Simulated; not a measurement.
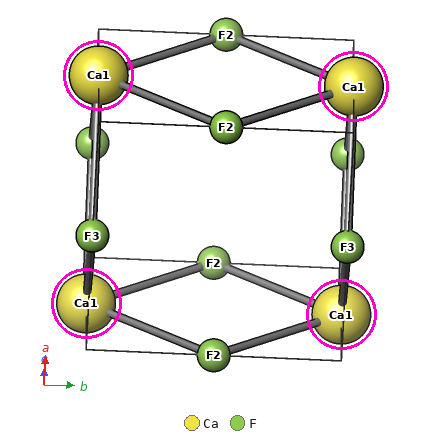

The system is CaF2 (P4/mmm, No. 123; 3 atoms in the cell); the picture shows the reference structure. 
- Atom Ca1 is moved over a plane while all other atoms and the cell stay fixed (its periodic images move with it) (x along [1 0 0], y along [0 1 0], z along [0 0 1] of the conventional cell).
- First axis: shift of Ca1 along y. Second axis: shift of Ca1 along z.
- The scan uses a 5 × 5 grid; 9 points were computed and 16 follow by symmetry.
- Points are written as (first, second).
- Energies are in meV per cell, from the lowest grid point.
- The reference cell is the one listed in the database, not relaxed at this level.
- All numbers below come from an electronic-structure code, DFT r2SCAN, scalar-relativistic, plane waves, PAW. Settings: cutoff 500 eV, k-mesh 6×6×8 in the order of the run's cell vectors, gaussian smearing 0.05 eV, no spin polarisation.

Its coordinates:

```yaml
crystal:
  lattice:
    - [3.74957, 0.00000, 0.00000]
    - [0.00000, 3.74957, 0.00000]
    - [0.00000, 0.00000, 3.02289]
  atoms:
    - { symbol: Ca, position: [0.00000, 0.00000, 0.50000] }
    - { symbol: F, position: [0.00000, 0.50000, 0.00000] }
    - { symbol: F, position: [0.50000, 0.00000, 0.00000] }
```

Range: shift of Ca1 along y from −0.30 to 0.30 Å; shift of Ca1 along z from −0.30 to 0.30 Å.

What landscape does the calculation give?

The lowest grid point is at (0.00 Å, 0.00 Å). No other kind of well shows on this grid. The highest grid point, (−0.30 Å, −0.30 Å), lies 391 meV above the lowest. Near the minimum the curvatures are about 2.5 and 2.9 eV/Å² along the soft and the stiff direction.

```
shift of Ca1 along z ↓, shift of Ca1 along y →  −0.30  −0.15  0.00  0.15  0.30
                                          0.30    391    200   146   200   391
                                          0.15    199     71    34    71   199
                                          0.00    139     31     0    31   139
                                         −0.15    199     71    34    71   199
                                         −0.30    391    200   146   200   391
```

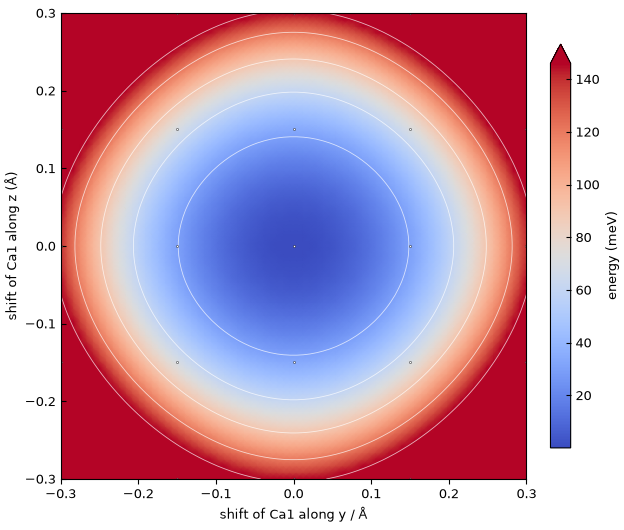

The picture shows a smooth colour map with a few white contour lines, dots at the grid points, one colour for all values above the top of the scale. Between grid points the surface is interpolated.
